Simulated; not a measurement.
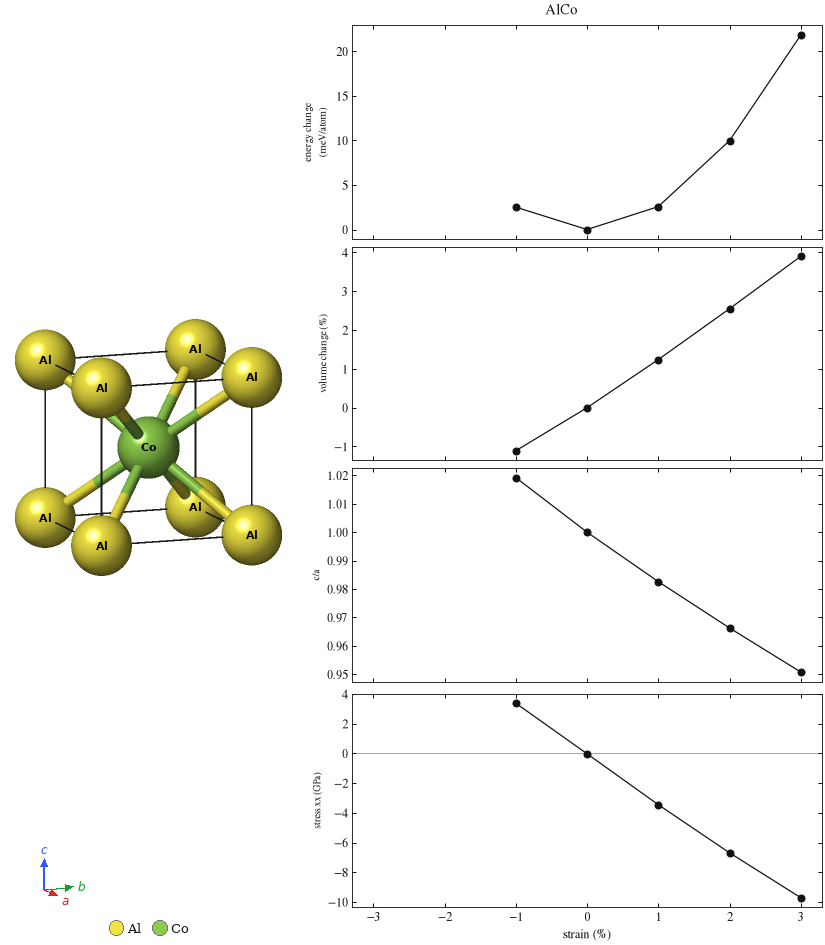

The picture above shows the energy change, volume change, c/a and stress xx against strain for AlCo, space group Pm-3m (No. 221). The cell is drawn beside the plot.

Structure:
```
CELL_PARAMETERS angstrom
2.82259 0.00000 0.00000
0.00000 2.82259 0.00000
0.00000 0.00000 2.82259
ATOMIC_POSITIONS crystal
Al 0.00000 0.00000 0.00000
Co 0.50000 0.50000 0.50000
```

Method: energy, stress and cell of a relaxed crystal along a series of strains, atoms and what the cell freedom names relaxed within the symmetry; stress is positive in compression; plane waves with PAW datasets, Γ-centred k mesh; energies extrapolated to zero smearing. Level: PBEsol, no spin polarisation.

- wave cutoff: 420 eV
- k mesh: 18×18×18
- occupations: Gaussian
- smearing width: 0.1 eV
- strain kind: biaxial in the ab plane
- cell freedom: length and tilt of c free

The stress yy equals the stress xx.

The points at strain −3 % and −2 % are left out of the plot. What values does the calculation give there?

```tsv
strain (%)	energy change (meV/atom)	volume change (%)	c/a	stress xx (GPa)
-3	20.60	-2.62	1.0669	9.06
-2	9.73	-1.96	1.0417	6.36
```

Limits of the calculation: no spin polarisation, a magnetic state may lie lower.

Wall times with 2 atoms in the input: PBEsol single point, 4.2 s on one thread of Intel Xeon Platinum 8488C (Sapphire Rapids); PBEsol cell relaxation (6 runs), 28 to 73 s each on one thread of AMD EPYC 7R43 (Zen 3). This isn't a like-for-like benchmark. The hosts were shared, and the program was a development build.
